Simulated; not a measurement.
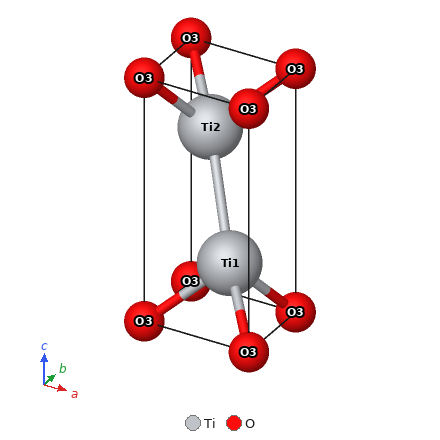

The system is Ti₂O (P-3m1, No. 164; 3 atoms in the cell); the picture shows the reference structure. The energy is mapped over the lattice constants a and c of the conventional cell. The first coordinate is: lattice constant a (and b); the second: lattice constant c. Nothing is relaxed (fractional coordinates fixed). The scan uses a 7 × 7 grid. Points are written as (first, second). Energies are in meV/atom, from the lowest grid point. The runs have no spin polarisation; a magnetic state may lie lower. The calculation used DFT PBE+U, scalar-relativistic, plane waves, PAW. Settings: cutoff 520 eV, k-mesh 15×15×8 in the order of the run's cell vectors, gaussian smearing 0.15 eV, U_eff Ti 4 eV, no spin polarisation.

Its coordinates:

```yaml
crystal:
  lattice:
    - [2.99382, 0.00000, 0.00000]
    - [-1.49691, 2.59272, 0.00000]
    - [0.00000, 0.00000, 4.88746]
  atoms:
    - { symbol: Ti, position: [0.66667, 0.33333, 0.26884] }
    - { symbol: Ti, position: [0.33333, 0.66667, 0.73116] }
    - { symbol: O, position: [0.00000, 0.00000, 0.00000] }
```

The input of one point:

```yaml
crystal:
  lattice:
    - [2.9938187652, 0.0, 0.0]
    - [-1.4969093826, 2.592723105, 0.0]
    - [0.0, 0.0, 4.8874565689]
  atoms:
    - { symbol: Ti, position: [0.6666666667, 0.3333333333, 0.2688408498] }
    - { symbol: Ti, position: [0.3333333333, 0.6666666667, 0.7311591502] }
    - { symbol: O, position: [0.0, 0.0, 0.0] }
basis:
  ecutwfc: 520.0
kpoints:
  mp_grid: { grid: [15, 15, 8] }
hamiltonian:
  xc: pbe
  pseudopotentials: { kind: paw, paw: { folder: soft_1 } }
  hubbard: { sites: [{ species: Ti, l: d, u_eff: 4.0 }] }
scf:
  occupations: { method: gaussian, width: 0.15 }
output:
  forces: true
  stress: true
  eigenvalues: true
```

Range: lattice constant a (and b) from 2.784 to 3.203 Å; lattice constant c from 4.643 to 5.132 Å.

> Predict the map.

The lowest grid point is at (2.994 Å, 4.887 Å). No other kind of well shows on this grid. The highest grid point, (2.784 Å, 4.643 Å), lies 303 meV/atom above the lowest. Round the minimum the valley is somewhat tilted: raising lattice constant a (and b) shifts the best value of lattice constant c downwards (coupling k₁₂/√(k₁₁k₂₂) about 0.4).

```tsv
lattice constant c ↓, lattice constant a (and b) →	2.784	2.854	2.924	2.994	3.064	3.134	3.203
5.132	153	69	29	28	59	116	195
5.050	159	66	20	13	39	93	170
4.969	171	70	16	3	25	75	149
4.887	191	80	19	0	17	63	134
4.806	219	98	29	4	15	57	124
4.724	256	125	48	15	21	58	121
4.643	303	162	75	35	34	66	125
```

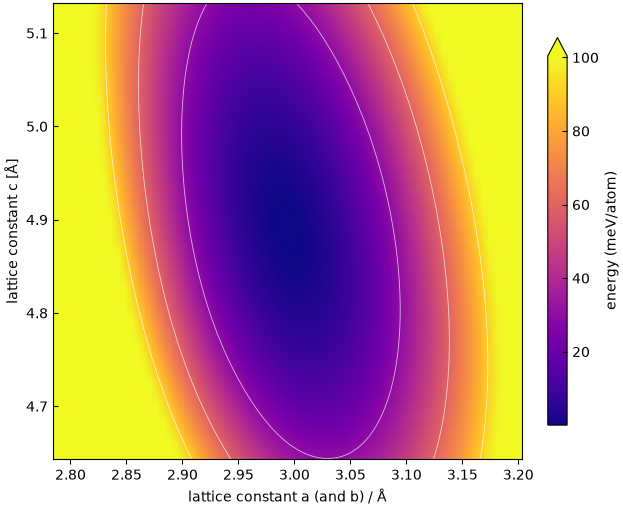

The picture shows a smooth colour map with a few white contour lines, one colour for all values above the top of the scale. Between grid points the surface is interpolated.

Each point was launched as `dft run input.yaml --threads 2 --pin off --max-ram 4096MiB --backend cpu --events-out ev --progress --plain --runs-dir out`. Time for the 49 points that were run: 13 min on 2 threads of Arm Neoverse N1 (shared host).
